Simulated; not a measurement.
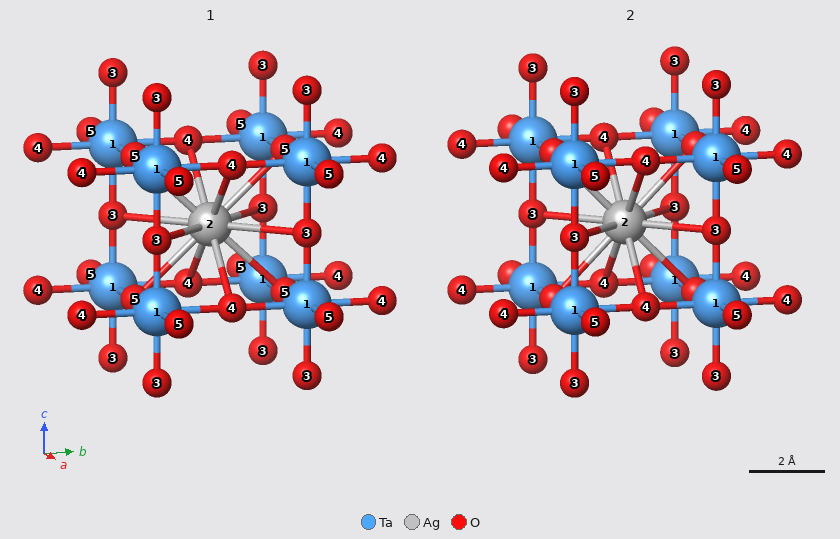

Two geometries of a crystal of TaAgO$_{3}$ (built on the database structure type) at its r2SCAN-relaxed geometry: one is the relaxed structure, the other was perturbed away from it. The picture is a ball-and-stick view of the cell of the calculation, seen slightly off an axis.

Level of theory: DFT, r2SCAN, plane waves, PAW. Set-up: plane-wave cutoff 500 eV; k-point mesh 6 × 6 × 6; occupations fixed; no spin polarisation.

Which is the distorted one, and what does the distortion cost?

Answer. Structure 1 is the perturbed one. The cell is strained by −2.2 % along c and +5.8 % across it (volume +9.5 %). The atoms and the free axis were relaxed with r2SCAN under that strain, and this is a single point on that geometry. The energy rises by 113 meV per atom. Pressure: 0.0 GPa before, −14.8 GPa after. The principal stresses (compression positive) are 0.0 GPa along c and −22.3 GPa across it. All forces vanish by symmetry. Some distances before and after: Ag–O 2.799 → 2.851 to 2.961 Å, O–Ta 1.979 → 1.936 to 2.094 Å. The space group (tolerance 0.01 Å) goes from Pm-3m (No. 221) to P4/mmm (No. 123).

Time and hardware: of two timed runs behind this (r2SCAN single point; inputs of 5 atoms), the shorter took 2.3 s of wall time and the longer 5.2 s, on 4 threads of Arm Neoverse V1. Launch command: `dft run input.yaml --threads 4 --pin off --max-ram 4608MiB --backend cpu --events-out ev --progress --plain --runs-dir out`. The hosts were shared, and the program was a development build.
